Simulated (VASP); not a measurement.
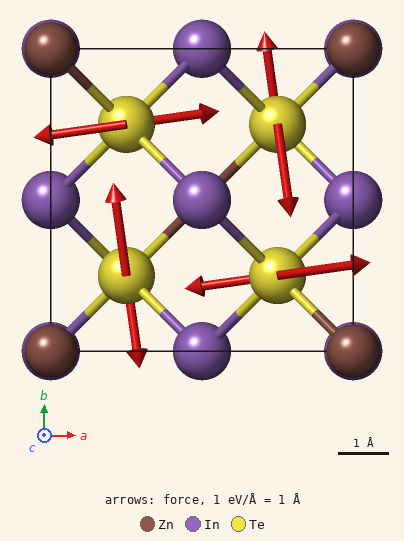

Starting geometry of solid ZnIn₂Te₄ (set up in I-4) with the computed forces as red arrows. Style: ball-and-stick. Shown: the conventional cell (2 times the calculation's cell), along the c axis. Lengths and directions refer to the drawn axes.

The run lets cell and atoms move.

Level of theory: Kohn-Sham DFT of a periodic cell, PBE, VASP PAW PBE potentials, minimal in VASP 6.6.1.

Input file:
```
PREC = Accurate ; ENCUT = 300
EDIFF = 1E-6 ; ISMEAR = 0
SIGMA = 0.03 ; LREAL = F
LASPH = T ; NELM = 80
ALGO = Normal ; ISIF = 3
LWAVE = F ; LCHARG = F
GGA = PE ; IBRION = 2
NSW = 90 ; EDIFFG = -0.01
KPAR = 2
```

Command:
```bash
cat potpaw_PBE.64/Zn/POTCAR potpaw_PBE.64/In/POTCAR potpaw_PBE.64/Te/POTCAR > POTCAR
mpirun -np 2 vasp_std > vasp.out
```

What follows when this structure is relaxed?

It isn't relaxed: the largest force vector, on Te atoms, is 1.93 eV/Å. The atoms end up moving mostly along the starting forces (cosine between the two patterns 0.96). The energy falls by 1.280 eV per cell of the calculation in 14 geometry steps. Largest force component: 1.9 eV/Å at the start, 0.0063 eV/Å at the end. The pressure goes from 8.33 to 0.03 GPa. The largest moves relative to the cell, 0.26 Å, are those of Te atoms. In and Zn stay in place. Cell: a = b 6.122 → 6.251 Å (+2.1 %), c 12.240 → 12.630 Å (+3.2 %). Volume +7.6 %. Some distances before and after: In–Te 2.651 → 2.858 Å, Te–Zn 2.651 → 2.697 Å. Bond angles that change, for instance: Te–In–Te 109.5° → 116.9°, In–Te–In 109.5° → 102.2°, Te–Zn–Te 109.5° → 103.9°. The space group stays I-4 (No. 82). It ran on 2 threads of Intel(R) Xeon(R) 6975P-C (Granite Rapids) (shared host).

The PBE cell relaxation behind this (7 atoms in its input) took 95 s (wall time) on 2 MPI ranks of Intel Xeon 6975P-C (Granite Rapids). The machine was shared with other jobs, which can slow a run.
